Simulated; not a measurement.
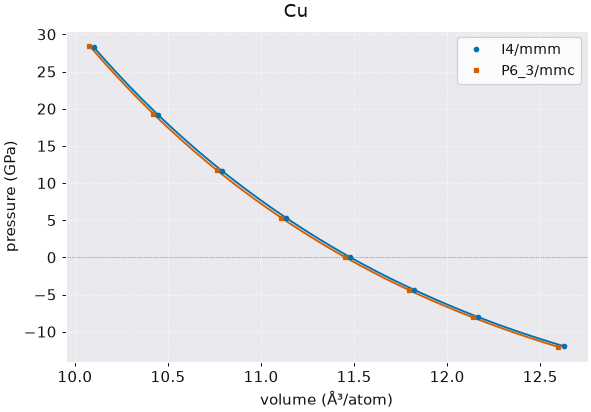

Computed with an electronic-structure code: third-order Birch-Murnaghan fit to density functional energies at scaled volumes of the given relaxed cell, shape and atoms relaxed at each volume (as far as symmetry leaves them free); energies count from the fitted minimum; plane waves with PAW datasets, Γ-centred k mesh. Level: r2SCAN, no spin polarisation.

wave cutoff 500 eV; occupations Gaussian; smearing width 0.1 eV.

**Figure.** Pressure against volume, with one curve for each structure, for Cu.

Settings that differ: I4/mmm: k mesh 20×20×20; P6_3/mmc: k mesh 18×18×10.

The fitted equilibrium volumes, smallest first, are P6_3/mmc 11.45, I4/mmm 11.48 Å³/atom. The fitted bulk moduli, smallest first, are I4/mmm 160, P6_3/mmc 161 GPa. For I4/mmm, the pressure falls from 28.26 GPa at volume 10.102 Å³/atom to −11.94 GPa at 12.627 Å³/atom, and changes sign near 11.48 Å³/atom. For P6_3/mmc, the pressure falls from 28.50 GPa at volume 10.077 Å³/atom to −12.03 GPa at 12.596 Å³/atom, and changes sign near 11.45 Å³/atom.

Wall times, where recorded: r2SCAN fixed-volume relaxation (14 runs), 12 to 25 s each; r2SCAN cell relaxation (2 runs), 42 to 46 s each. They ran on one thread of various AMD EPYC and Intel Xeon processors. Each time covers all that its run computed. The hosts were shared with other jobs. The program was a development build.
